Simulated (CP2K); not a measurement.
## A series of single points on AlAu2

System: AlAu2 (I4/mmm, 3 atoms in the cell).
Method: Kohn-Sham DFT of a periodic cell, PBEsol, GTH-PBE with UZH-TZVP basis, no spin polarisation (CP2K 2026.2).

The 6 runs differ only in the geometry, by an even scaling of the cell at fixed fractional positions. The structure derives from a Materials Project entry.

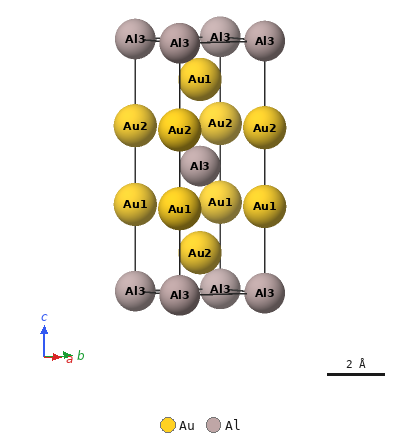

Figure 1. The structure of run 4 (spheres-only view of the cell 2 times as large as that of the calculation, set on its symmetry axes, seen at an oblique angle; atoms are numbered from 1 in the order of the input). An atom can appear more than once, as a periodic image.

**Input of run 4**
```
&GLOBAL
  PROJECT alau2_eos
  RUN_TYPE ENERGY_FORCE
  PRINT_LEVEL LOW
&END GLOBAL
&FORCE_EVAL
  METHOD QS
  STRESS_TENSOR ANALYTICAL
  &DFT
    BASIS_SET_FILE_NAME BASIS_MOLOPT_UZH
    POTENTIAL_FILE_NAME POTENTIAL_UZH
    WFN_RESTART_FILE_NAME previous-RESTART.kp
    &MGRID
      CUTOFF 500
      REL_CUTOFF 60
      NGRIDS 5
    &END MGRID
    &QS
      METHOD GPW
      EPS_DEFAULT 1.0E-10
    &END QS
    &KPOINTS
      SCHEME MONKHORST-PACK 11 11 11
      GAMMA_CENTERED T
      SYMMETRY T
      SYMMETRY_BACKEND SPGLIB
    &END KPOINTS
    &SCF
      SCF_GUESS RESTART
      EPS_SCF 1.0E-6
      MAX_SCF 100
      ADDED_MOS 18
      CHOLESKY OFF
      EPS_EIGVAL 1.0E-7
      &DIAGONALIZATION ON
        ALGORITHM STANDARD
      &END DIAGONALIZATION
      &MIXING ON
        METHOD BROYDEN_MIXING
        ALPHA 0.4
        BETA 1.5
        NBUFFER 8
      &END MIXING
      &SMEAR ON
        METHOD FERMI_DIRAC
        ELECTRONIC_TEMPERATURE [K] 580.226
      &END SMEAR
    &END SCF
    &XC
      &XC_FUNCTIONAL
        &GGA_X_PBE_SOL
        &END GGA_X_PBE_SOL
        &GGA_C_PBE_SOL
        &END GGA_C_PBE_SOL
      &END XC_FUNCTIONAL
    &END XC
    &PRINT
      &KPOINTS ON
      &END KPOINTS
      &MULLIKEN ON
      &END MULLIKEN
      &MO ON
        ENERGIES T
        OCCUPATION_NUMBERS T
        &EACH
          QS_SCF 0
        &END EACH
        ADD_LAST NUMERIC
      &END MO
    &END PRINT
  &END DFT
  &SUBSYS
    &CELL
      ABC 5.0270484390 5.0270484391 5.0270484390
      ALPHA_BETA_GAMMA 140.8906501527 140.8906501533 56.5034372084
      PERIODIC XYZ
    &END CELL
    &COORD
      SCALED
      Au  0.3437272000 0.3437272000 0.0000000000
      Au  0.6562728000 0.6562728000 0.0000000000
      Al  0.0000000000 0.0000000000 0.0000000000
    &END COORD
    &KIND Au
      BASIS_SET TZVP-MOLOPT-PBE-GTH-q11
      POTENTIAL GTH-PBE-q11
    &END KIND
    &KIND Al
      BASIS_SET TZVP-MOLOPT-PBE-GTH-q3
      POTENTIAL GTH-PBE-q3
    &END KIND
    &PRINT
      &ATOMIC_COORDINATES ON
      &END ATOMIC_COORDINATES
      &CELL ON
      &END CELL
    &END PRINT
  &END SUBSYS
  &PRINT
    &FORCES ON
    &END FORCES
    &STRESS_TENSOR ON
    &END STRESS_TENSOR
  &END PRINT
&END FORCE_EVAL
```

Command:
```bash
OMP_NUM_THREADS=1 cp2k.psmp -i alau2_eos.inp -o alau2_eos.out
```

Run 2 has the same physical settings and fractional positions; its lattice vectors (Å) are:
```
   4.926480    0.000000    0.000000
   2.718860    4.108285    0.000000
  -3.822670   -2.054143    2.331930
```

**Results, with one run withheld**

```csv
run,volume per atom (Å³),"free energy per atom, from the lowest run given (meV)",pressure (GPa)
1,15.405,52.09,14.44
2,15.732,?,?
3,16.060,10.87,6.06
4,16.716,0.00,−0.47
5,17.043,3.78,−3.16
6,17.371,12.71,−5.53
```

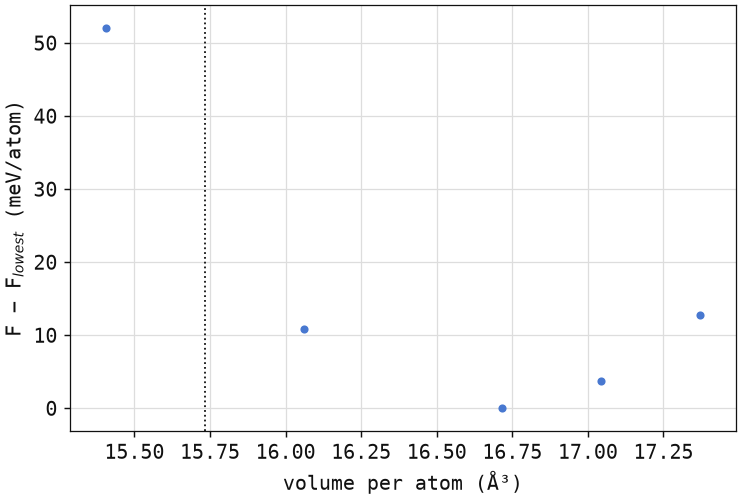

Figure 2. Free energy per atom of the runs given; the dotted line marks run 2.

Estimate the energy of run 2 from the others.

A cubic polynomial in V^(−2/3) (the Birch–Murnaghan form), fitted to the 5 runs given, misses them by at most 0.01 meV per atom. With x = V^(−2/3) − 0.15433 Å⁻², it reads F = 0.73431 + 1553.7 x + 7.5165e+05 x² + 3.5815e+06 x³ (meV per atom). At run 2 it gives 27.22 meV per atom, and the run itself gives 27.20. The slope of the fit gives a pressure −dF/dV of 10.00 GPa there, and the run prints 9.99 GPa. The fit has its minimum at 16.662 Å³ per atom, where V d²F/dV² gives 149 GPa. Cell shape and fractional positions are held, so this is the stiffness under even scaling; the relaxed bulk modulus wasn't computed.

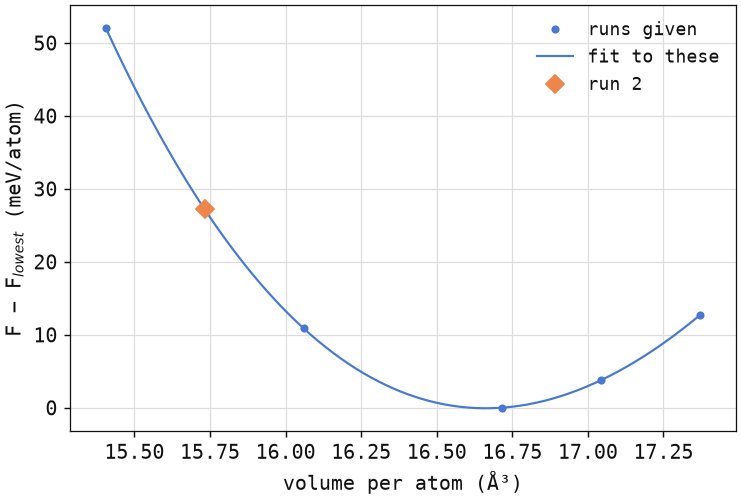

Figure 3. The fit and the withheld run.

**Some lines of the output (run 2)**
```
[...]
 CELL| Volume [angstrom^3]:                                            47.196837
 CELL_REF| Volume [angstrom^3]:                                        47.196837
                        Smear method:                                FERMI_DIRAC
  Step     Update method      Time    Convergence         Total energy    Change
  Fermi energy:                                                 0.39655627778652
  Total energy:                                               -68.28588383334451
  Total energy (extrapolated to T->0):                        -68.28579471417484
 MO| E(Fermi):            0.396556 a.u.         10.790845 eV
```

Notes: Spin–orbit coupling is left out, which matters for Au.

Time and hardware: 6 timed runs behind this (PBEsol single point; inputs of 3 atoms) took 3 to 3.5 min of wall time each (median 3.3 min), on one thread of Arm Neoverse V2. The hosts were shared with other jobs, which can slow a run.
